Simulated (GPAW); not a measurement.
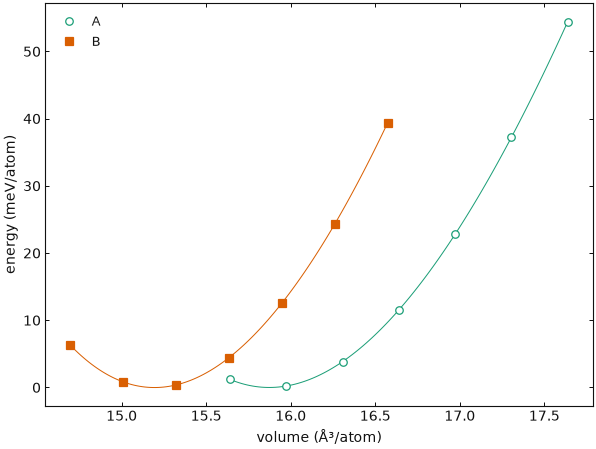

The figure compares two calculations of the energy against volume, each curve from its own zero. The first is for Al₃Au, space group I4/mmm (No. 139).

The cell holds 4 atoms.

Calculation (GPAW 26.7.0): PAW DFT in plane waves, on a grid or in atomic orbitals, no spin polarisation; energies at scaled volumes of the given cell, shape and fractions fixed, counted from the fit's minimum, third-order Birch-Murnaghan fit. Level: LDA.

- k mesh: 8×8×8
- occupations: Fermi–Dirac
- smearing width: 0.05 eV
- potentials: GPAW PAW data sets (gpaw data 1.2.1)
- wave cutoff: 600 eV
- program settings: basis pw

In the second, Au is replaced by Ti on all its sites, which gives TiAl₃ in the same structure.

Which of A and B is the second calculation, and what did the change do?

B. The equilibrium volume falls from 15.87 to 15.19 Å³/atom (−4.3 %) and the bulk modulus rises from 110 to 117 GPa (+6.4 %).

For Al₃Au, limits of the calculation: spin-orbit coupling left out, heavy elements; the atomic fractions, and in a volume scan the shape, are frozen while scaling, which makes layered, chain and framework solids too stiff.

For TiAl₃, limits of the calculation: coarse k mesh; the atomic fractions, and in a volume scan the shape, are frozen while scaling, which makes layered, chain and framework solids too stiff.

V0 and the bulk modulus come from third-order Birch–Murnaghan fits.

Run times: of two timed runs behind this (LDA equation of state; inputs of 4 atoms), the shorter took 4.9 min of wall time and the longer 6.9 min, on one thread of Arm Neoverse V2. The hosts were shared with other jobs, which can slow a run.
